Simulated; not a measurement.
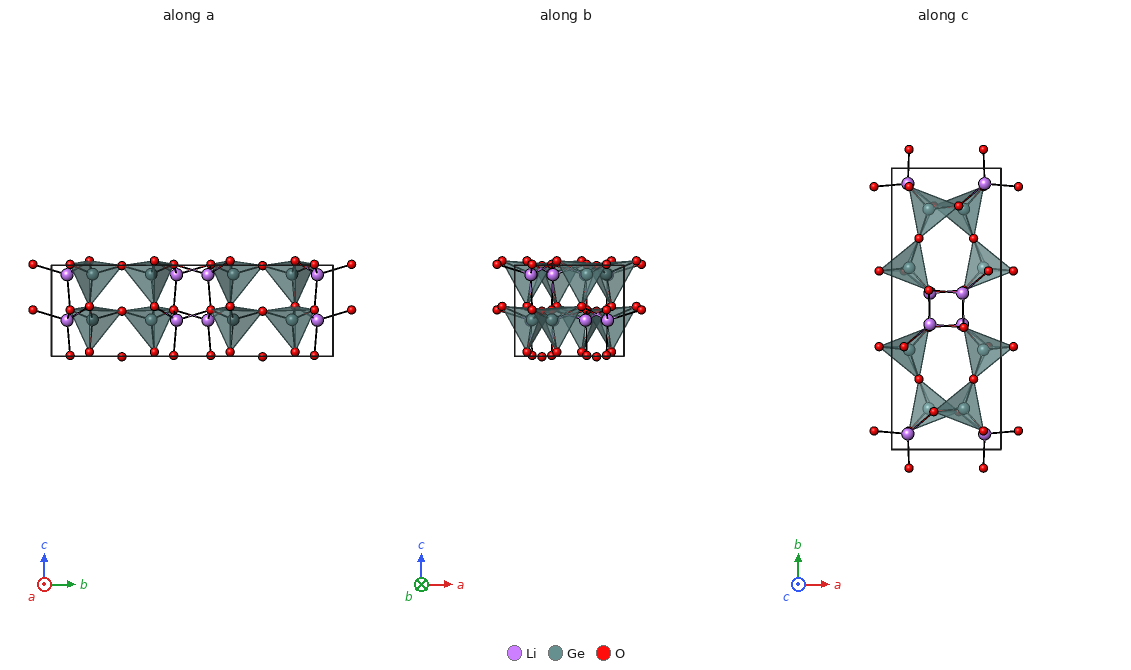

An orthographic polyhedral view of the structure, along the a axis, along the b axis and along the c axis. Thin lines show the conventional unit cell, with boundary atoms drawn in all their periodic places. Some neighbours outside the box are added.

Contacts drawn as bonds: Ge–O up to 2.20 Å, Li–O up to 2.52 Å (cut-off distances).

The composition is Li2Ge2O5.

Question: What is the coordination of Li?

Answer: Four O in a distorted tetrahedral arrangement.

Question: How many neighbours does Ge have, and of what kind?

Answer: Four O in a tetrahedral arrangement.

Question: How far does the bonding extend?

Answer: With all bonds counted the structure is a three-dimensional framework. Leaving out the bonds to Li, what remains is Ge2O5 layers parallel to (010).

Question: What shapes are drawn, and how do they link up?

Answer: The polyhedra are GeO4 tetrahedra; they share corners.

Its origin is a structure listed in the Materials Project. Earlier steps of the study may have refined or changed the cell and positions. It went into a calculation with the program.

The run behind this (18 atoms in its input) took 90 s (wall time) on one thread of Arm Neoverse V2. The command was `dft run input.yaml --threads 1 --pin off --max-ram 2560MiB --backend cpu --events-out ev --progress --plain --runs-dir out`. The host was shared, so the time is rough. The program was a development build.
